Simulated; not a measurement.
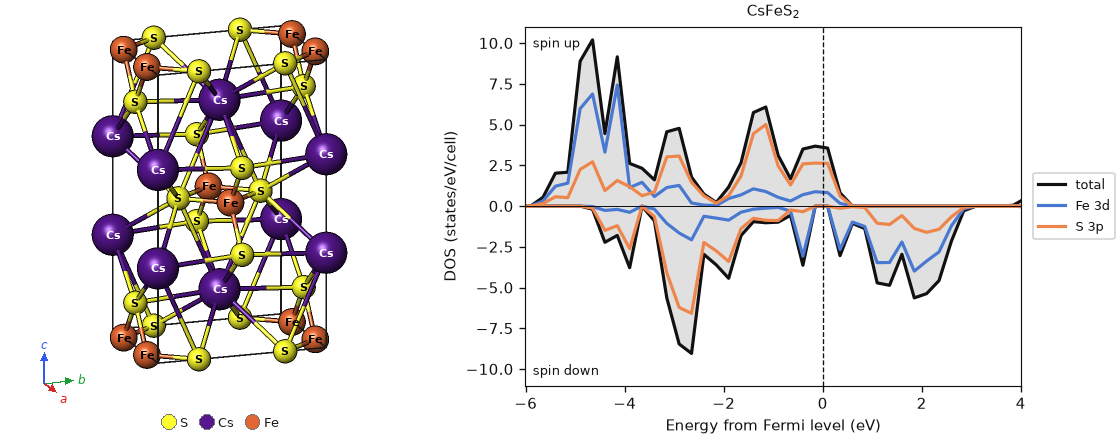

Density of states, beside the structure. Energies are counted from the Fermi level. The partial curves are projected on Löwdin-orthogonalised atomic shells. Spin-down states are drawn negative.

System: CsFeS2, space group Immm (No. 71), 8 atoms in the cell.

DFT with r2SCAN, PAW plane waves, spin-polarised, 4×4×4 k mesh, 500 eV cutoff, Fermi-Dirac smearing of 0.067 eV.

Question: What is the density of states at the Fermi level?

Answer: It is a half-metal: only one spin has states at the Fermi level. The density of states at the Fermi level is about 3.6 per eV and cell (mean within 0.25 eV), or 0.45 per atom.

Question: Where is the centre of the Fe 3d band?

Answer: Over the range shown, the centre of the Fe 3d weight lies 1.7 eV below the Fermi level, and about 65 % of the shell is filled. The centres of the two spins are 4.2 eV apart (the exchange splitting).

Question: Which states dominate at the Fermi level?

Answer: By projected weight, the states within 0.3 eV of the Fermi level are S 3p (75 %) and Fe 3d (25 %).

Question: What do the unequal spin channels mean for the moment?

Answer: The two spin channels differ: the cell has a net moment of 8.0 μB, with spin up in the majority.

This magnetic state lies 149 meV an atom above the lowest one found.

The run behind this (8 atoms in its input) needed 3.2 min (wall time) on one thread (processor not recorded). The program was a development build.
